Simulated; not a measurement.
Here is a crystal structure:

```cif
data_structure
_symmetry_space_group_name_H-M 'P 1'
_symmetry_Int_Tables_number 1
_cell_length_a 4.6969
_cell_length_b 4.6969
_cell_length_c 3.2487
_cell_angle_alpha 90.000
_cell_angle_beta 90.000
_cell_angle_gamma 90.000
_cell_volume 71.67
loop_
_atom_site_label
_atom_site_type_symbol
_atom_site_fract_x
_atom_site_fract_y
_atom_site_fract_z
_atom_site_occupancy
Sn1 Sn 0.50000 0.50000 0.50000 1
Sn2 Sn 0.00000 0.00000 0.00000 1
O1 O 0.19346 0.80654 0.50000 1
O2 O 0.80654 0.19346 0.50000 1
O3 O 0.30654 0.30654 0.00000 1
O4 O 0.69346 0.69346 0.00000 1
```

> Characterise the structure given above.

Chemical formula SnO₂. The lattice is primitive tetragonal and the space group P4_2/mnm (No. 136). Prototype: rutile. In the cell are 2 Sn, 4 O, which makes 2 formula units. The neighbours of Sn are six O in a distorted octahedral arrangement at 2.04 to 2.07 Å. O is coordinated by three Sn at 2.04 to 2.07 Å. The bonds build a three-dimensional framework.

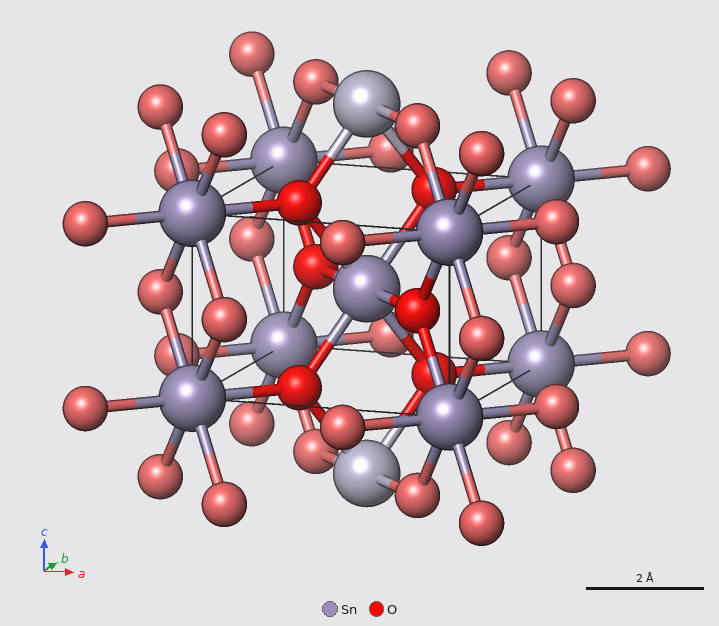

The image is a ball-and-stick drawing of a crystal, viewed slightly off an axis. Lines trace the edges of the conventional unit cell. The bonded neighbours beyond the faces are included, in fainter colours. Colours: tin purple, oxygen red.

The initial geometry was a structure listed in the Materials Project. Later steps of the study changed the cell or its atoms. The program was used for an electronic-structure calculation on it.

A run of the calculation behind this (6 atoms in its input, 2 SCF iterations) took 6.2 s of wall time on one thread of Intel Xeon Platinum 8488C (Sapphire Rapids), with a peak memory of 0.43 GiB. The command was `dft run input.yaml --threads 1 --pin off --max-ram 2560MiB --backend cpu --events-out ev --progress --plain --runs-dir out`. The host was shared, so the time is rough. The program was a development build.
